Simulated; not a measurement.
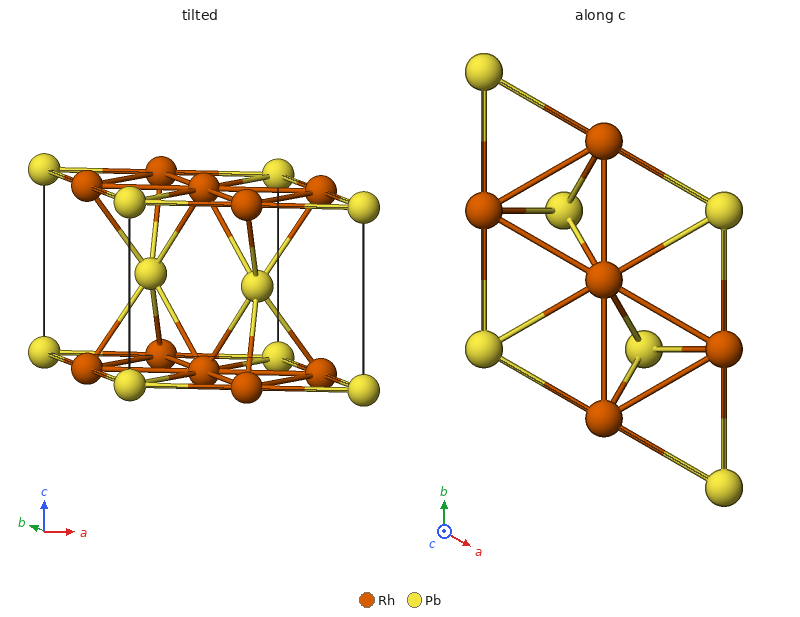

Ball-and-stick representation of a periodic structure, projected slightly off an axis and along the c axis. The conventional unit cell is outlined; an atom on or near a face, edge or corner is repeated at each equivalent position. Cell: a = 5.70 Å, b = 5.70 Å, c = 4.46 Å, α = 90.00°, β = 90.00°, γ = 120.00°.

The starting point was a structure as deposited in the Crystallography Open Database. Earlier steps of the study may have refined or changed the cell and positions. It was run through an electronic-structure code as a DFT input.

**Explain the picture.**

Formula: RhPb. The symmetry is that of P6/mmm (No. 191), on a primitive hexagonal lattice. One cell contains 3 Rh, 3 Pb, 6 atoms in all. Every Rh atom has six Pb and four Rh (about 2.8 to 2.9 Å to Pb, 2.9 Å to Rh) as neighbours. About every Pb there are six Rh at about 2.8 to 2.9 Å. The bonds build a three-dimensional framework.

Results below were computed with DFT r2SCAN, scalar-relativistic, plane waves, PAW; the settings were a cutoff energy of 500 eV, Brillouin-zone sampling on a 6×6×8 mesh, Gaussian smearing of 0.1 eV, no spin polarisation.

**How large a gap does the method give, if there is one?**

No gap: in this calculation bands cross the Fermi level.

**How are the electrons shared out in a Bader analysis?**

Rh -0.42 e; Pb +0.39 to +0.48 e.

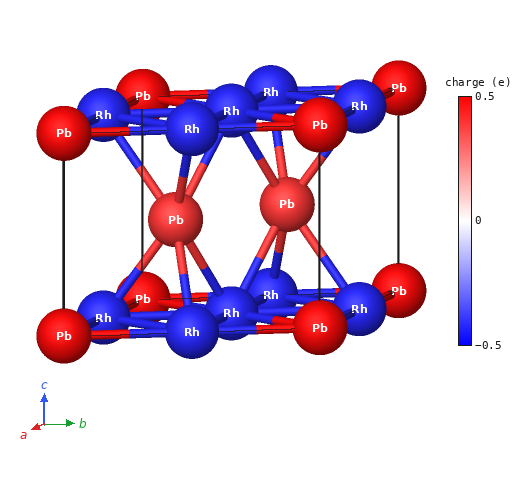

The atoms coloured by those charges. The run's cell of 6 atoms is drawn.

**Has the structure come to rest?**

Yes. All forces vanish to within 0.01 eV/Å. The pressure is 0.0 GPa, close to zero.

A run of the r2SCAN single point behind this (6 atoms in its input) took 2.9 min of wall time on one thread of Arm Neoverse V1, with a peak memory of 1.1 GiB. The command was `dft run input.yaml --threads 1 --pin off --max-ram 2560MiB --backend cpu --events-out ev --progress --plain --runs-dir out`. The host was shared, so the time is rough. The program was a development build.
